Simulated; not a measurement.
# W$_{3}$N$_{4}$: 6 runs along one coordinate

System: W$_{3}$N$_{4}$ (Cmmm, 7 atoms in the cell).
Method: DFT LDA, scalar-relativistic, plane waves, PAW, PAW set soft_1, no spin polarisation.

The 6 runs differ only in the geometry, by a strain of the cell at fixed fractional positions. Against run 3, the strain is εxz = 0.02 η and εzz = η. The structure derives from an entry of the Crystallography Open Database.

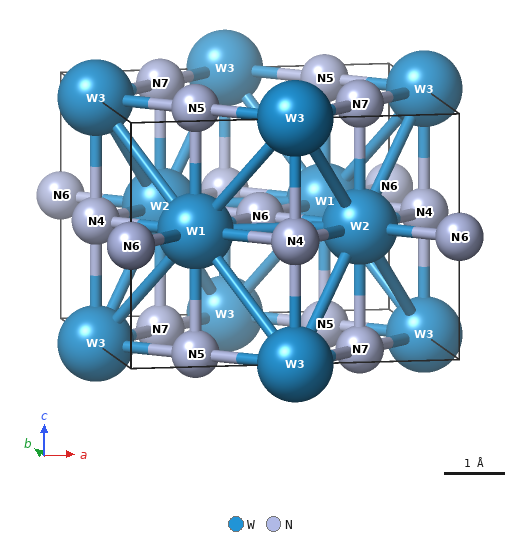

Figure 1. The structure of run 3 (ball-and-stick view of the cell 2 times as large as that of the calculation, set on its symmetry axes, seen slightly off an axis; atoms are numbered from 1 in the order of the input).

## Input of run 3
```yaml
crystal:
  lattice:
    - [4.1570909591, 0.0, -0.1939282932]
    - [0.0, 4.1570909591, 0.0]
    - [-0.1939282932, 0.0, 4.1570909591]
  atoms:
    - { symbol: W, position: [0.5, 0.5, 0.0] }
    - { symbol: W, position: [0.0, 0.5, 0.5] }
    - { symbol: W, position: [0.5, 0.0, 0.5] }
    - { symbol: "N", position: [0.5, 0.5, 0.5] }
    - { symbol: "N", position: [0.5, 0.0, 0.0] }
    - { symbol: "N", position: [0.0, 0.5, 0.0] }
    - { symbol: "N", position: [0.0, 0.0, 0.5] }
basis:
  ecutwfc: 520.0
kpoints:
  mp_grid: { grid: [10, 10, 10] }
hamiltonian:
  xc: lda
  pseudopotentials: { kind: paw, paw: { folder: soft_1 } }
scf:
  occupations: { method: gaussian, width: 0.15 }
output:
  forces: true
  stress: true
  eigenvalues: true
```

Command:
```bash
dft run input.yaml --threads 4 --pin off --max-ram 8192MiB --backend cpu --events-out ev --progress --plain --runs-dir out
```

Run 2 differs from it as follows:
```diff
-    - [-0.1939282932, 0.0, 4.1570909591]
+    - [-0.1939282932, 0.0, 4.0602307398]
```

## Results, with one run withheld

| run | strain parameter η (%) | free energy per atom, from the lowest run given (meV) | pressure (GPa) |
| --- | --- | --- | --- |
| 1 | −4.6802 | 77.78 | 23.81 |
| 2 | −2.3351 | ? | ? |
| 3 | 0.0000 | 0.00 | 0.54 |
| 4 | 2.3351 | 11.33 | −7.67 |
| 5 | 4.6802 | 44.98 | −14.14 |
| 6 | 7.0153 | 93.64 | −19.11 |

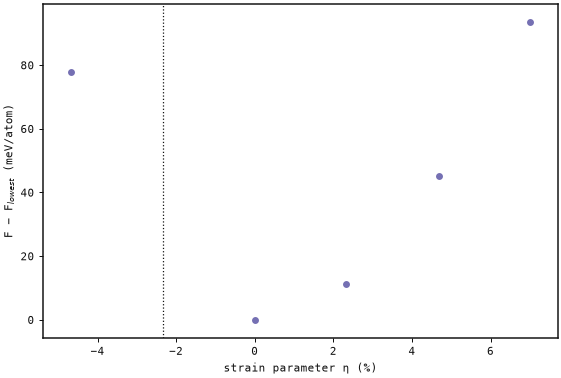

Figure 2. Free energy per atom of the runs given; the dotted line marks run 2.

What should run 2 give?

A cubic polynomial in the coordinate, fitted to the 5 runs given, misses them by at most 0.15 meV per atom. With x = η − 1.8701, it reads F = 6.9086 + 8.1673 x + 2.2203 x² − 0.10352 x³ (meV per atom). At run 2 it gives 19.52 meV per atom, and the run itself gives 18.79. The fit has its minimum at η = 0.2210 %.

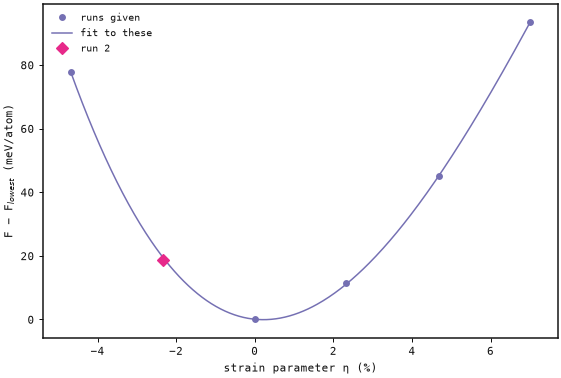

Figure 3. The fit and the withheld run.

## Output, shortened to warnings, some set-up lines, iterations and results (run 2)
```
Warning: [file] the record states the generating functional pbe (its physics header spells it `PBE`), which answers neither for hamiltonian.xc's functional nor for the lda family's — results may be inconsistent (PPs are generated against a specific XC)
Warning: [file] the record states the generating functional pbe (its physics header spells it `PBE`), which answers neither for hamiltonian.xc's functional nor for the lda family's — results may be inconsistent (PPs are generated against a specific XC)
Basis set: ecut = 520 eV, 1891 PW (Γ)
Symmetry: 4 space group operations
k-points: 312 of 1000
Initial density: superposition of atomic densities (chi_scale 0.1, normalization cell, long waves kept (reshape's long-wave potential 0.00 eV rms))
[...]
SCF iter   1: F=—  HF=-31892.731120 eV  |F-HF|=—  |Δ(HF+E_count)|=         —  Δρ=1.30e-1  dr2=1.35e1  ethr=3.10e-3  ⟨swp⟩=5.9  Hψ=48650  notcnv=0
SCF iter   2: F=—  HF=-31889.975667 eV  |F-HF|=—  |Δ(HF+E_count)|=    2.76e0  Δρ=5.61e-2  dr2=2.46e0  ethr=3.10e-3  ⟨swp⟩=2.9  Hψ=22895  notcnv=0  defer=319
SCF iter   3: F=—  HF=-31889.347187 eV  |F-HF|=—  |Δ(HF+E_count)|=   6.28e-1  Δρ=1.34e-2  dr2=8.24e-2  ethr=3.10e-3  ⟨swp⟩=2.1  Hψ=19744  notcnv=0  defer=318
SCF iter   4: F=—  HF=-31889.326082 eV  |F-HF|=—  |Δ(HF+E_count)|=   2.11e-2  Δρ=2.67e-3  dr2=8.78e-3  ethr=1.33e-4  ⟨swp⟩=2.3  Hψ=20308  notcnv=0  defer=301
SCF iter   5: F=—  HF=-31889.324522 eV  |F-HF|=—  |Δ(HF+E_count)|=   1.56e-3  Δρ=1.10e-3  dr2=1.92e-3  ethr=1.42e-5  ⟨swp⟩=2.0  Hψ=16516  notcnv=0  defer=301
SCF iter   6: F=—  HF=-31889.324239 eV  |F-HF|=—  |Δ(HF+E_count)|=   2.83e-4  Δρ=2.98e-4  dr2=1.05e-4  ethr=3.10e-6  ⟨swp⟩=2.0  Hψ=15983  notcnv=0  defer=301
SCF iter   7: F=—  HF=-31889.324222 eV  |F-HF|=—  |Δ(HF+E_count)|=   1.65e-5  Δρ=5.86e-5  dr2=3.66e-6  ethr=1.70e-7  ⟨swp⟩=2.0  Hψ=17226  notcnv=0  defer=301
SCF iter   8: F=—  HF=-31889.324220 eV  |F-HF|=—  |Δ(HF+E_count)|=   2.64e-6  Δρ=1.78e-5  dr2=2.52e-7  ethr=5.91e-9  ⟨swp⟩=2.1  Hψ=17467  notcnv=0  defer=301
SCF iter   9: F=-31889.324220 eV  HF=-31889.324220 eV  |F-HF|=2.10e-9  |Δ(HF+E_count)|=   4.32e-8  Δρ=2.09e-6  dr2=3.72e-9  ethr=1.61e-10  ⟨swp⟩=11.0  Hψ=49754  notcnv=0
SCF 1 converged in 9 iterations: F = -31889.324220 eV  dr2 = 3.72e-9
SCF converged after 9 iterations
Free energy (F): -31889.324220 eV
Harris-Foulkes:  -31889.324220 eV  (|F-HF|=2.10e-9)
Internal energy: -31889.292295 eV  (E = F + TS)
E sigma→0 (E₀):  -31889.308257 eV
Entropy (-TS):   -0.031925 eV (-4.561 meV/atom)
Fermi energy:    19.811667 eV
--- Per-component energies (eV) ---
  E_band       = -237.726897
  E_kinetic    = 1796.355944
  E_local      = -2615.309901  (includes V_loc(G=0)·N_el)
  E_nonlocal   = 87.370824
  E_hartree    = 1040.006057
  E_xc         = -1036.610403
  E_vxc        = -998.949121  (∫ρ·V_xc dr)
  E_paw        = -25449.641408  (= ΣΔE_a)
  E_vpaw       = -587.205611  (= ΣTr[D̂ρ^β])
  E_aug_tail   = -0.000020  (compensation charges beyond the density's cutoff)
  E_ewald      = -5712.633313
  E_core_change = 1.169924  (= ΣΔE_core)
  E_smearing   = -0.031925  (= −TS)
  E_closure    = -0.000000  (closes the sum)
  Σ components = -31889.324220   (vs F -31889.324220, Δ=0.00e0)
--- Forces (eV/Å), atoms counted from 1 ---
  atom   1  W      0.00000000     0.00000000    -0.00000000
  atom   2  W     -0.00000000     0.00000000     0.00000000
  atom   3  W      0.00000000     0.00000000    -0.00000000
  atom   4  N     -0.00000000     0.00000000     0.00000000
  atom   5  N      0.00000000     0.00000000     0.00000000
  atom   6  N      0.00000000     0.00000000    -0.00000000
  atom   7  N      0.00000000     0.00000000    -0.00000000
  max |Σ_I F_I| component: 4.10e-29 eV/Å
--- Stress (GPa, compression-positive) ---
        4.979003      -0.000000       4.842987
       -0.000000       3.035061      -0.000000
        4.842987      -0.000000      24.562296
  P = ⅓ Tr σ = 10.8588 GPa (108.588 kbar)
```

The program warns: the PAW datasets were made with another functional. Spin–orbit coupling is left out, which matters for W.

Time and hardware: 6 timed runs behind this (LDA single point; inputs of 7 atoms) needed 20 to 44 s of wall time each (median 33 s), on 4 threads of Arm Neoverse N1. The hosts were shared with other jobs. The program was a development build.
